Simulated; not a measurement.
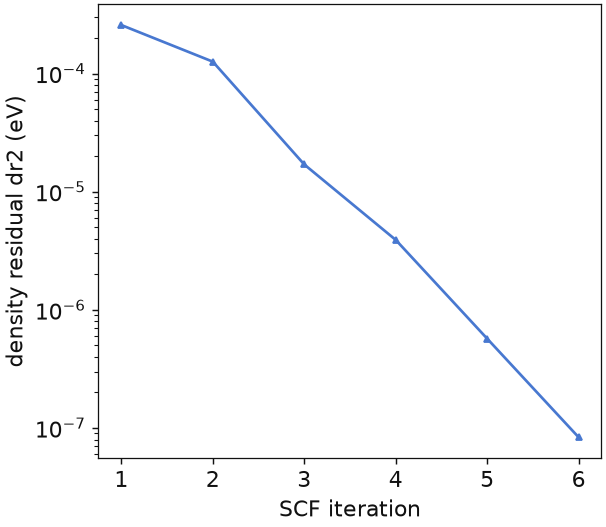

The plot shows the SCF iterations of a calculation: density residual dr2. The starting density is a sum of atomic densities corrected by a trained network, so the first residual is already small.

ZnS (4 atoms in the cell), run with an electronic-structure code.

```
crystal:
  lattice:
    - [3.8440669373, 0.0, 0.0]
    - [-1.9220334686, 3.3290596216, 0.0]
    - [0.0, 0.0, 6.3046430618]
  atoms:
    - { symbol: Zn, position: [0.3333333333, 0.6666666667, 0.0002666736] }
    - { symbol: Zn, position: [0.6666666667, 0.3333333333, 0.5002666736] }
    - { symbol: S, position: [0.3333333333, 0.6666666667, 0.3747333264] }
    - { symbol: S, position: [0.6666666667, 0.3333333333, 0.8747333264] }
basis:
  ecutwfc: 420
kpoints:
  mp_grid: { grid: [12, 11, 7] }
hamiltonian:
  xc: pbe
scf:
  occupations: { method: gaussian, width: 0.02 }
  max_iter: 50
output:
  forces: true
  eigenvalues: true
  stress: true
```

Command:
```bash
dft run input.yaml --threads 4 --pin off --max-ram 10240MiB --backend cpu --events-out ev --progress --plain --runs-dir out
```

How did this run end?

Answer. The run converged; it took 6 iterations. The residual falls at every step.

Is anything amiss with this input?

Answer. The input holds an odd setting (a mesh that breaks the symmetry). The SCF closed; whether the result suffers isn't judged here.
